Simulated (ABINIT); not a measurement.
# BN (P6_3mc) in ABINIT: equation of state

How stiff is BN in PBE, and what volume does it want? The cell is scaled to several volumes.

Program: ABINIT 10.8.3 (patched build). These are calculated values, not measurements. Logs are shortened: lines on timing, memory, paths and dates and some standing lists are left out, and cuts for length are marked. The log counts tension as positive stress, the text compression.

## (1) The crystal as given

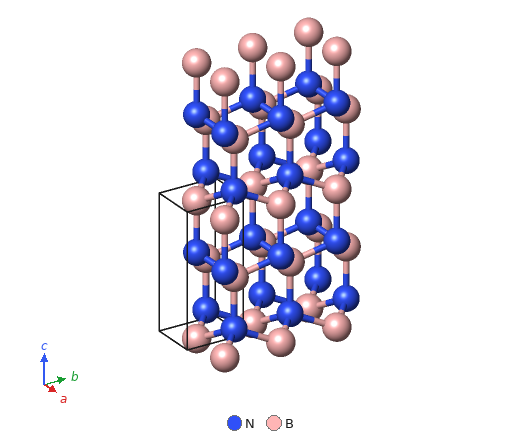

The structure, seen slightly off an axis (nitrogen blue, boron pink).

Measurements of this composition are mostly on another form, of space group No. 194.

## (2) Equation of state, PBE

run.abi reads:

```
ndtset 7
getwfk -1
scalecart1 3*0.9795861087
scalecart2 3*0.9864848297
scalecart3 3*0.9932883884
scalecart4 3*1.0000000000
scalecart5 3*1.0066227096
scalecart6 3*1.0131594038
scalecart7 3*1.0196128224

pp_dirpath "./"
pseudos "N.GGA_PBE-JTH.xml, B.GGA_PBE-JTH.xml"

acell 3*1.0
rprim
     4.8262463860     0.0000000000     0.0000000000
    -2.4131231931     4.1796519752     0.0000000000
     0.0000000000     0.0000000000     7.9875983185
ntypat 2
znucl 7 5
natom 4
typat 1 1 2 2
xred
     0.3333333333     0.6666666667     0.1252760000
     0.6666666667     0.3333333333     0.6252760000
     0.3333333333     0.6666666667     0.4997240000
     0.6666666667     0.3333333333     0.9997240000

ecut 25.0
pawecutdg 47.0

kptopt 1
ngkpt 12 12 6
nshiftk 1
shiftk 0.0 0.0 0.0

ixc 11

nband 12
occopt 3
tsmear 0.05 eV

nstep 100
tolvrs 1.0e-9

iomode 3
prtwf 1
prtden 0
prteig 0
prtebands 0
enunit 1
```

Potentials or basis: JTH PAW PBE v2.0.

Launch:

```console
> abinit run.abi > log 2>&1
```

run.abo:

```text
.Version 10.8.3 of ABINIT
 DATASET    1 : space group P6_3 m c (#186); Bravais hP (primitive hexag.)
================================================================================
 Values of the parameters that define the memory need for DATASET  1.
     intxc =       0    ionmov =       0      iscf =      17    lmnmax =       8
     lnmax =       4     mgfft =      36  mpssoang =       2    mqgrid =    3001
     natom =       4  nloc_mem =       2    nspden =       1   nspinor =       1
    nsppol =       1      nsym =      12    n1xccc =       1    ntypat =       2
    occopt =       3   xclevel =       2
       mpw =         918          nfft =       20736          nkpt =          76
 PAW method is used; the additional fine FFT grid is defined by:
   mgfftf=        50    nfftf =     45000
================================================================================
================================================================================
[... 71 lines left out ...]
 DATASET    7 : space group P6_3 m c (#186); Bravais hP (primitive hexag.)
================================================================================
 Values of the parameters that define the memory need for DATASET  7.
     intxc =       0    ionmov =       0      iscf =      17    lmnmax =       8
     lnmax =       4     mgfft =      40  mpssoang =       2    mqgrid =    3001
     natom =       4  nloc_mem =       2    nspden =       1   nspinor =       1
    nsppol =       1      nsym =      12    n1xccc =       1    ntypat =       2
    occopt =       3   xclevel =       2
       mpw =        1038          nfft =       23040          nkpt =          76
 PAW method is used; the additional fine FFT grid is defined by:
   mgfftf=        54    nfftf =     55296
================================================================================
================================================================================

--------------------------------------------------------------------------------
------------- Echo of variables that govern the present computation ------------
--------------------------------------------------------------------------------
 -outvars: echo values of preprocessed input variables --------
            acell      1.0000000000E+00  1.0000000000E+00  1.0000000000E+00 Bohr
              amu      1.40067400E+01  1.08110000E+01
             ecut      2.50000000E+01 Hartree
           enunit           1
           getwfk          -1
                       outvar_i_n : Printing only first  50 k-points.
              ixc          11
           jdtset        1    2    3    4    5    6    7
                       outvar_i_n : Printing only first  50 k-points.
         kptrlatt       12    0    0      0   12    0      0    0    6
          kptrlen1     4.69472421E+01
          kptrlen2     4.72778674E+01
          kptrlen3     4.76039320E+01
          kptrlen4     4.79255899E+01
          kptrlen5     4.82429872E+01
          kptrlen6     4.85562621E+01
          kptrlen7     4.88655460E+01
            natom           4
            nband          12
           ndtset           7
            ngfft1         24      24      36
            ngfft2         24      24      36
            ngfft3         24      24      36
            ngfft4         24      24      36
            ngfft5         24      24      40
            ngfft6         24      24      40
            ngfft7         24      24      40
          ngfftdg1         30      30      50
          ngfftdg2         30      30      50
          ngfftdg3         30      30      50
          ngfftdg4         30      30      50
          ngfftdg5         30      30      50
          ngfftdg6         32      32      50
          ngfftdg7         32      32      54
             nkpt          76
            nstep         100
             nsym          12
           ntypat           2
                       prtocc : prtvol=0, do not print more k-points.
           occopt           3
        pawecutdg      4.70000000E+01 Hartree
         pawxcdev           0
           prtden           0
        prtebands           0
           prteig           0
            rprim1     4.7277239169E+00  0.0000000000E+00  0.0000000000E+00
[... 22 lines left out ...]
           tsmear      1.83746611E-03 Hartree
            typat      1  1  2  2
           useylm           1
                       outvars : Printing only first  50 k-points.
           xangst1    -3.4558323871E-11  1.4444170712E+00  5.1871385172E-01
                       1.2509018773E+00  7.2220853558E-01  2.5889980711E+00
                      -3.4558323871E-11  1.4444170712E+00  2.0691414224E+00
                       1.2509018773E+00  7.2220853558E-01  4.1394256418E+00
           xangst2    -3.4801784198E-11  1.4545893575E+00  5.2236688652E-01
                       1.2597113356E+00  7.2729467874E-01  2.6072310525E+00
                      -3.4801784198E-11  1.4545893575E+00  2.0837133210E+00
                       1.2597113356E+00  7.2729467874E-01  4.1685774870E+00
           xangst3    -3.5041906979E-11  1.4646213253E+00  5.2596953065E-01
                       1.2683992746E+00  7.3231066266E-01  2.6252125247E+00
                      -3.5041906979E-11  1.4646213253E+00  2.0980842119E+00
                       1.2683992746E+00  7.3231066266E-01  4.1973272060E+00
           xangst4    -3.5278521504E-11  1.4745177155E+00  5.2952348662E-01
                       1.2769698000E+00  7.3725885776E-01  2.6429509852E+00
                      -3.5278521504E-11  1.4745177155E+00  2.1122608866E+00
                       1.2769698000E+00  7.3725885776E-01  4.2256883852E+00
           xangst5    -3.5512358072E-11  1.4842830182E+00  5.3303036690E-01
[... 24 lines left out ...]
                       2.4131231930E+00  1.3932173251E+00  4.9944535262E+00
                      -6.6666743769E-11  2.7864346501E+00  3.9915945821E+00
                       2.4131231930E+00  1.3932173251E+00  7.9853937414E+00
            xcart5    -6.7108630841E-11  2.8048883976E+00  1.0072814102E+00
                       2.4291046071E+00  1.4024441988E+00  5.0275303415E+00
                      -6.7108630841E-11  2.8048883976E+00  4.0180297539E+00
                       2.4291046071E+00  1.4024441988E+00  8.0382786852E+00
            xcart6    -6.7544356955E-11  2.8231024689E+00  1.0138223818E+00
                       2.4448784555E+00  1.4115512344E+00  5.0601775569E+00
                      -6.7544356955E-11  2.8231024689E+00  4.0441215870E+00
                       2.4448784555E+00  1.4115512344E+00  8.0904767621E+00
            xcart7    -6.7974281675E-11  2.8410844981E+00  1.0202800233E+00
                       2.4604513496E+00  1.4205422490E+00  5.0924088562E+00
                      -6.7974281675E-11  2.8410844981E+00  4.0698810177E+00
                       2.4604513496E+00  1.4205422490E+00  8.1420098506E+00
             xred      3.3333333333E-01  6.6666666667E-01  1.2527600000E-01
                       6.6666666667E-01  3.3333333333E-01  6.2527600000E-01
                       3.3333333333E-01  6.6666666667E-01  4.9972400000E-01
                       6.6666666667E-01  3.3333333333E-01  9.9972400000E-01
            znucl        7.00000    5.00000

================================================================================

 chkinp: Checking input parameters for consistency, jdtset=   1.

 chkinp: Checking input parameters for consistency, jdtset=   2.
[... 40 lines left out ...]
 getcut: wavevector=  0.0000  0.0000  0.0000  ngfft=  30  30  50
         ecut(hartree)=     47.000   => boxcut(ratio)=   2.05767

--- Pseudopotential description ------------------------------------------------
- pspini: atom type   1  psp file is ./N.GGA_PBE-JTH.xml
 Pseudopotential format is: paw10
 basis_size (lnmax)=  4 (lmn_size=  8), orbitals=   0   0   1   1
 Spheres core radius: rc_sph= 1.20497474
 Shapefunction is SIN type: shapef(r)=[sin(pi*r/rshp)/(pi*r/rshp)]**2
 Radius for shape functions =  1.00243812
 Compensation charge density is not taken into account in XC energy/potential

- pspini: atom type   2  psp file is ./B.GGA_PBE-JTH.xml
 Pseudopotential format is: paw10
 basis_size (lnmax)=  4 (lmn_size=  8), orbitals=   0   0   1   1
 Spheres core radius: rc_sph= 1.70616958
 Shapefunction is SIN type: shapef(r)=[sin(pi*r/rshp)/(pi*r/rshp)]**2
 Radius for shape functions =  1.40269776
 Compensation charge density is not taken into account in XC energy/potential

   2.33230444E+02                                ecore*ucvol(ha*bohr**3)
--------------------------------------------------------------------------------

================================================================================

--- !BeginCycle
iteration_state: {dtset: 1, }
solver: {iscf: 17, nstep: 100, nline: 4, wfoptalg: 10, }
tolerances: {tolvrs: 1.00E-09, }
...
[... 1317 lines left out ...]
-Cartesian components of stress tensor (GPa)         [Pressure= -1.9836E+01 GPa]
- sigma(1 1)=  1.95471276E+01  sigma(3 2)=  0.00000000E+00
- sigma(2 2)=  1.95471276E+01  sigma(3 1)=  0.00000000E+00
- sigma(3 3)=  2.04133958E+01  sigma(2 1)=  6.09575059E-09

== END DATASET(S) ==============================================================
================================================================================

 -outvars: echo values of variables after computation  --------
            acell      1.0000000000E+00  1.0000000000E+00  1.0000000000E+00 Bohr
           etotal1    -2.5950575573E+01
           etotal2    -2.5952881856E+01
           etotal3    -2.5954208974E+01
           etotal4    -2.5954632999E+01
           etotal5    -2.5954243360E+01
           etotal6    -2.5953100163E+01
           etotal7    -2.5951283708E+01
            fcart1    -2.8477183424E-29 -5.7544583304E-28  7.2022883019E-04
                       8.5431550271E-29  9.3715464238E-28  7.2022883019E-04
                       4.2715775136E-28 -5.7544583303E-28 -7.2022883019E-04
                      -4.8411211820E-28  2.1373702369E-28 -7.2022883019E-04
            fcart2     3.9589250072E-28  2.3836444080E-27  3.7170972620E-04
                       6.2211678685E-28 -1.4040645143E-27  3.7170972620E-04
                      -7.3522892991E-28 -1.4040645143E-27 -3.7170972620E-04
                      -2.8278035766E-28  4.2448462059E-28 -3.7170972620E-04
            fcart3     3.9318082313E-28  5.5129313133E-28  3.6678014802E-05
                       1.6850606705E-28 -3.5671908497E-28  3.6678014802E-05
[... 66 lines left out ...]
                       1.2769698000E+00  7.3725885776E-01  2.6429509852E+00
                      -3.5278521504E-11  1.4745177155E+00  2.1122608866E+00
                       1.2769698000E+00  7.3725885776E-01  4.2256883852E+00
           xangst5    -3.5512358072E-11  1.4842830182E+00  5.3303036690E-01
                       1.2854268001E+00  7.4214150908E-01  2.6604544820E+00
                      -3.5512358072E-11  1.4842830182E+00  2.1262497770E+00
                       1.2854268001E+00  7.4214150908E-01  4.2536738922E+00
           xangst6    -3.5742934401E-11  1.4939214895E+00  5.3649170000E-01
                       1.2937739612E+00  7.4696074477E-01  2.6777306444E+00
                      -3.5742934401E-11  1.4939214895E+00  2.1400569805E+00
                       1.2937739612E+00  7.4696074477E-01  4.2812959249E+00
           xangst7    -3.5970440766E-11  1.5034371696E+00  5.3990893672E-01
                       1.3020147818E+00  7.5171858480E-01  2.6947867135E+00
                      -3.5970440766E-11  1.5034371696E+00  2.1536882842E+00
                       1.3020147818E+00  7.5171858480E-01  4.3085660610E+00
             xred      3.3333333333E-01  6.6666666667E-01  1.2527600000E-01
                       6.6666666667E-01  3.3333333333E-01  6.2527600000E-01
                       3.3333333333E-01  6.6666666667E-01  4.9972400000E-01
                       6.6666666667E-01  3.3333333333E-01  9.9972400000E-01
 Calculation completed.
```

Wall time 2.3 min (1 thread of Intel Xeon Platinum 8488C (Sapphire Rapids), shared host); peak memory 0.15 GiB.

What came out:

```
Equilibrium volume                        : 5.97 Å³/atom
Bulk modulus at fixed shape and positions : 373 GPa
Pressure derivative of the bulk modulus   : 3.6
```

Energy against volume, from the lowest point:
| volume (Å³/atom) | energy (meV/atom) |
| --- | --- |
| 5.611 | 27.60 |
| 5.730 | 11.91 |
| 5.850 | 2.88 |
| 5.969 | 0.00 |
| 6.088 | 2.65 |
| 6.208 | 10.43 |
| 6.327 | 22.78 |

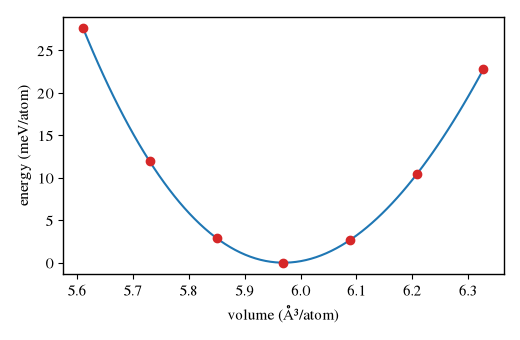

The points and the Birch-Murnaghan fit.

Caveat: the cutoff is too short for stress, so the log's stress isn't used; pressures at fixed basis lie under the slope of the energies; the cell was scaled at fixed shape and fractional positions, which overstates the stiffness of a crystal with free parameters, most of all of layers and chains; the atomic spheres overlap.
